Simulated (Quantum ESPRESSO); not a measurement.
# Projected density-of-states run, with input and output: HfO₂ (part 2 of 2)

Continued. System: HfO₂ (P1, 3 atoms in the cell). Method: Kohn-Sham DFT of a periodic cell, BLYP, GBRV 1.5 LDA, no spin polarisation (Quantum ESPRESSO 7.5); cutoff 612.26 eV, 9×10×9 k-mesh, fermi-dirac of 0.136 eV. The structure derives from an entry of the Crystallography Open Database.

**File nscf.out, continued**
```
     PseudoPot. # 1 for Hf read from file:
     hf_lda_v1.uspp.F.UPF
     Pseudo is Ultrasoft + core correction, Zval = 12.0
     Generated by new atomic code, or converted to UPF format
     Using radial grid of  921 points,  8 beta functions with:
                l(1) =   0
                l(2) =   0
                l(3) =   0
                l(4) =   1
                l(5) =   1
                l(6) =   2
                l(7) =   2
                l(8) =   3
     Q(r) pseudized with  6 coefficients,  rinner =    1.200   1.200   1.200
                                                       1.200   1.200   1.200
                                                       1.200

     PseudoPot. # 2 for O  read from file:
     o_lda_v1.2.uspp.F.UPF
     Pseudo is Ultrasoft + core correction, Zval =  6.0
     Generated by new atomic code, or converted to UPF format
     Using radial grid of  737 points,  5 beta functions with:
                l(1) =   0
                l(2) =   0
                l(3) =   1
                l(4) =   1
                l(5) =   2
     Q(r) pseudized with  8 coefficients,  rinner =    0.900   0.900   0.900
                                                       0.900   0.900

     atomic species   valence    mass     pseudopotential
     Hf               12.00   178.49000     Hf( 1.00)
     O                 6.00    15.99900     O ( 1.00)

     No symmetry found

   Cartesian axes

     site n.     atom                  positions (alat units)
         1        Hf     tau(   1) = (   0.7658411   1.4864166   0.6833361  )
         2        O      tau(   2) = (   0.3562276   0.3926245   0.3351019  )
         3        O      tau(   3) = (   1.0585456   1.1625414   1.0139864  )

     number of k points=  1472 (tetrahedron method)

     Number of k-points >= 100: set verbosity='high' to print them.

     Dense  grid:    25811 G-vectors     FFT dimensions: (  45,  40,  45)

     Smooth grid:     9087 G-vectors     FFT dimensions: (  30,  27,  32)

     Check: negative core charge=   -0.000002

     The potential is recalculated from file :
     ./tmp/pwscf.save/charge-density

     negative rho (up, down):  1.142E-01 0.000E+00
     Starting wfcs are   21 randomized atomic wfcs

     Band Structure Calculation
     Davidson diagonalization with overlap

     ethr =  4.17E-11,  avg # of iterations = 20.8

     End of band structure calculation

     Number of k-points >= 100: set verbosity='high' to print the bands.

     the Fermi energy is    12.9557 ev
     (compare with:    14.3447 eV, computed in scf)

=------------------------------------------------------------------------------=
   JOB DONE.
=------------------------------------------------------------------------------=
```

**File projwfc.out**
```
This program is part of the open-source Quantum ESPRESSO suite
     for quantum simulation of materials; please cite
         "P. Giannozzi et al., J. Phys.:Condens. Matter 21 395502 (2009);
         "P. Giannozzi et al., J. Phys.:Condens. Matter 29 465901 (2017);
         "P. Giannozzi et al., J. Chem. Phys. 152 154105 (2020);
          URL
     in publications or presentations arising from this work. More details at

     ./tmp/pwscf.save/

     IMPORTANT: XC functional enforced from input :
     Exchange-correlation= BLYP
                           (   1   3   1   3   0   0   0)
     Any further DFT definition will be discarded
     Please, verify this is what you really want

     G-vector sticks info
     --------------------
     sticks:   dense  smooth     PW     G-vecs:    dense   smooth      PW
     Sum        1083     531    183                25811     9087    1803

     Using Slab Decomposition

     Check: negative core charge=   -0.000002

     negative rho (up, down):  1.142E-01 0.000E+00

     Optimized tetrahedron method (read from file)
     [opt_tetra]  Optimized tetrahedron method is used.

     Calling projwave ....

  Problem Sizes
  natomwfc =           21
  nbnd     =           19
  nkstot   =         1472
  npwx     =         1159
  nkb      =           52

     Atomic states used for projection
     (read from pseudopotential files):

     state #   1: atom   1 (Hf ), wfc  1 (l=0 m= 1)
     state #   2: atom   1 (Hf ), wfc  2 (l=1 m= 1)
     state #   3: atom   1 (Hf ), wfc  2 (l=1 m= 2)
     state #   4: atom   1 (Hf ), wfc  2 (l=1 m= 3)
     state #   5: atom   1 (Hf ), wfc  3 (l=0 m= 1)
     state #   6: atom   1 (Hf ), wfc  4 (l=1 m= 1)
     state #   7: atom   1 (Hf ), wfc  4 (l=1 m= 2)
     state #   8: atom   1 (Hf ), wfc  4 (l=1 m= 3)
     state #   9: atom   1 (Hf ), wfc  5 (l=2 m= 1)
     state #  10: atom   1 (Hf ), wfc  5 (l=2 m= 2)
     state #  11: atom   1 (Hf ), wfc  5 (l=2 m= 3)
     state #  12: atom   1 (Hf ), wfc  5 (l=2 m= 4)
     state #  13: atom   1 (Hf ), wfc  5 (l=2 m= 5)
     state #  14: atom   2 (O  ), wfc  1 (l=0 m= 1)
     state #  15: atom   2 (O  ), wfc  2 (l=1 m= 1)
     state #  16: atom   2 (O  ), wfc  2 (l=1 m= 2)
     state #  17: atom   2 (O  ), wfc  2 (l=1 m= 3)
     state #  18: atom   3 (O  ), wfc  1 (l=0 m= 1)
     state #  19: atom   3 (O  ), wfc  2 (l=1 m= 1)
     state #  20: atom   3 (O  ), wfc  2 (l=1 m= 2)
     state #  21: atom   3 (O  ), wfc  2 (l=1 m= 3)

[... projections at each k point ...]
Lowdin Charges:

     Atom #   1: total charge =  11.1289, s =  2.3588,
     Atom #   1: total charge =  11.1289, p =  6.9319, pz=  2.3148, px=  2.3006, py=  2.3166,
     Atom #   1: total charge =  11.1289, d =  1.8382, dz2=  0.2472, dxz=  0.4488, dyz=  0.4626, dx2-y2=  0.2296, dxy=  0.4500,
     Atom #   2: total charge =   6.4172, s =  1.5925,
     Atom #   2: total charge =   6.4172, p =  4.8247, pz=  1.6111, px=  1.6239, py=  1.5897,
     Atom #   2: total charge =   6.4172, d =  0.0000, dz2=  0.0000, dxz=  0.0000, dyz=  0.0000, dx2-y2=  0.0000, dxy=  0.0000,
     Atom #   3: total charge =   6.4155, s =  1.5918,
     Atom #   3: total charge =   6.4155, p =  4.8237, pz=  1.6110, px=  1.6234, py=  1.5893,
     Atom #   3: total charge =   6.4155, d =  0.0000, dz2=  0.0000, dxz=  0.0000, dyz=  0.0000, dx2-y2=  0.0000, dxy=  0.0000,
     Spilling Parameter:   0.0016

=------------------------------------------------------------------------------=
   JOB DONE.
=------------------------------------------------------------------------------=
```

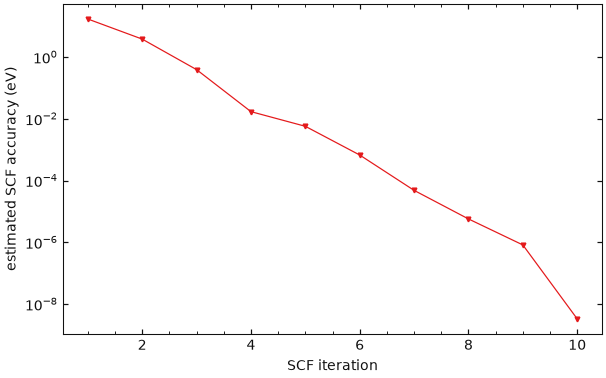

Fig. 1: Convergence of the self-consistent field: estimated SCF accuracy against the iteration. The field takes 10 iterations in all.

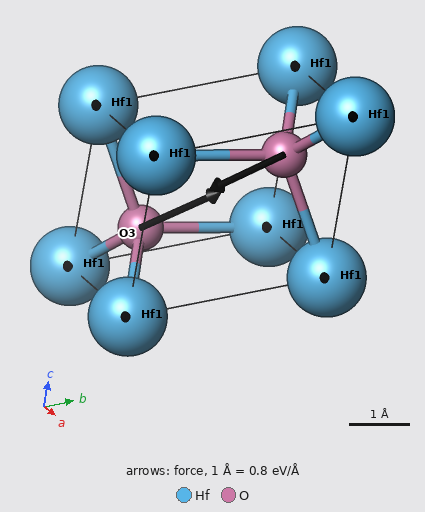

Fig. 2: Forces on the atoms as black arrows (ball-and-stick view of the reduced cell, seen slightly off an axis; atoms are numbered from 1 in the order of the input). The largest act on O3 (1.42 eV/Å); O2 (1.29 eV/Å). The geometry is not a stationary point of this energy.

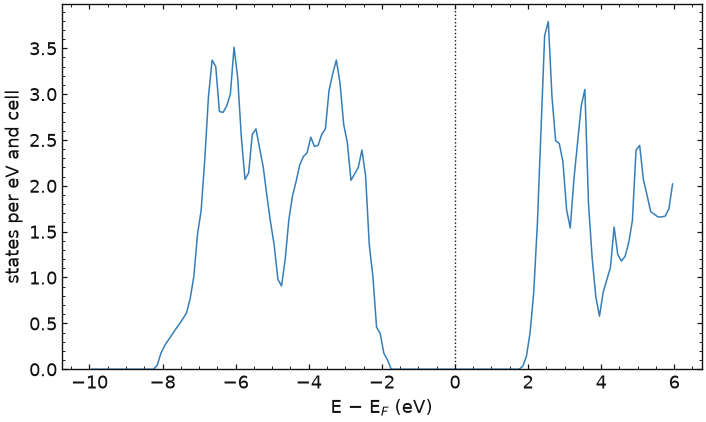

Fig. 3: Density of states from the levels on the mesh of the run, whose fine structure reflects that mesh, with energies from the Fermi level of the run. At the top of the window the curve may fall because the computed bands end.

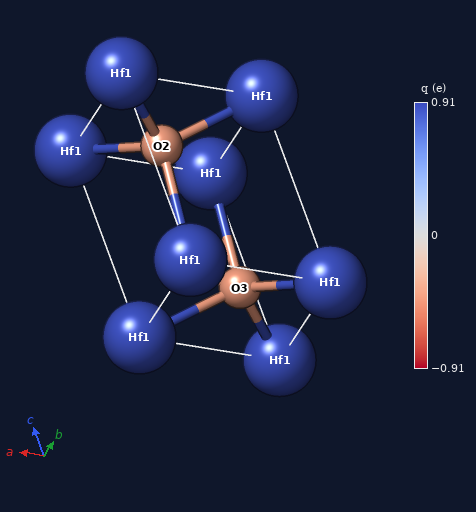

Fig. 4: Löwdin charges, as the colour of each atom (ball-and-stick view of the reduced cell, seen at an oblique angle; atoms are numbered from 1 in the order of the input). By element: Hf +0.87 and O −0.42 e.

This output came from the following input.

**The input**
```
&CONTROL
  calculation = 'scf'
  prefix = 'pwscf'
  outdir = './tmp'
  pseudo_dir = './pseudo'
  tprnfor = .true.
  tstress = .true.
  disk_io = 'low'
/
&SYSTEM
  ibrav = 0
  nat = 3
  ntyp = 2
  ecutwfc = 45
  ecutrho = 360
  nbnd = 19
  input_dft = 'blyp'
  occupations = 'smearing'
  smearing = 'fd'
  degauss = 0.00999582
/
&ELECTRONS
  conv_thr = 6d-10
  electron_maxstep = 120
  mixing_beta = 0.5
/
ATOMIC_SPECIES
Hf   178.4900 hf_lda_v1.uspp.F.UPF
O     15.9990 o_lda_v1.2.uspp.F.UPF
CELL_PARAMETERS angstrom
   0.1428399600    2.6750419300    2.5747908500
   2.4191674000    0.2436386600    2.4739921600
   2.6987388300    2.8538146700   -0.0359327800
ATOMIC_POSITIONS crystal
Hf     0.9979745300    0.0021660100    0.9996449700
O      0.2498850400    0.2469299000    0.2558775700
O      0.7521404200    0.7509040900    0.7444774600
K_POINTS automatic
9 10 9 0 0 0
```

**File pp_density.in**
```
&INPUTPP
  prefix = 'pwscf'
  outdir = './tmp'
  filplot = 'density.dat'
  plot_num = 0
/
&PLOT
  nfile = 1
  filepp(1) = 'density.dat'
  iflag = 3
  output_format = 6
  fileout = 'density.cube'
/
```

**File pp_potential.in**
```
&INPUTPP
  prefix = 'pwscf'
  outdir = './tmp'
  filplot = 'potential.dat'
  plot_num = 11
/
&PLOT
  nfile = 1
  filepp(1) = 'potential.dat'
  iflag = 3
  output_format = 6
  fileout = 'potential.cube'
/
```

**File nscf.in**
```
&CONTROL
  calculation = 'nscf'
  prefix = 'pwscf'
  outdir = './tmp'
  pseudo_dir = './pseudo'
  disk_io = 'low'
/
&SYSTEM
  ibrav = 0
  nat = 3
  ntyp = 2
  ecutwfc = 45
  ecutrho = 360
  nbnd = 19
  input_dft = 'blyp'
  occupations = 'tetrahedra_opt'
/
&ELECTRONS
  conv_thr = 1d-08
  electron_maxstep = 120
  mixing_beta = 0.5
/
ATOMIC_SPECIES
Hf   178.4900 hf_lda_v1.uspp.F.UPF
O     15.9990 o_lda_v1.2.uspp.F.UPF
CELL_PARAMETERS angstrom
   0.1428399600    2.6750419300    2.5747908500
   2.4191674000    0.2436386600    2.4739921600
   2.6987388300    2.8538146700   -0.0359327800
ATOMIC_POSITIONS crystal
Hf     0.9979745300    0.0021660100    0.9996449700
O      0.2498850400    0.2469299000    0.2558775700
O      0.7521404200    0.7509040900    0.7444774600
K_POINTS automatic
14 15 14 0 0 0
```

**File projwfc.in**
```
&PROJWFC
  prefix = 'pwscf'
  outdir = './tmp'
  filpdos = 'p'
  Emin = -2
  Emax = 23
  DeltaE = 0.05
/
```

Launched with:
```bash
OMP_NUM_THREADS=1 pw.x -in pw.in > pw.out
OMP_NUM_THREADS=1 pp.x -in pp_density.in > pp_density.out
OMP_NUM_THREADS=1 pp.x -in pp_potential.in > pp_potential.out
OMP_NUM_THREADS=1 pw.x -in nscf.in > nscf.out
OMP_NUM_THREADS=1 projwfc.x -in projwfc.in > projwfc.out
```

**Results in brief**

- outcome: converged
- space group (tolerance 0.01 Å): P1 (1)
- electrons treated: 24
- free energy: −3049.8590 eV
- Fermi energy: 14.345 eV
- gap on the k-point mesh: 3.66 eV
- pressure: 9.53 GPa
- largest force (length of the vector): 1.417 eV/Å
- hardware: 1 thread of AMD EPYC (Zen 3), 16 GiB of memory available, shared host
- wall time: 4.6 min
- peak memory: 0.54 GiB

Further notes kept with the run: potentials made for another functional. Notes on the run: negative rho. Points of doubt noted for this run: potentials made for another functional. Spin–orbit coupling is left out, which matters for Hf.
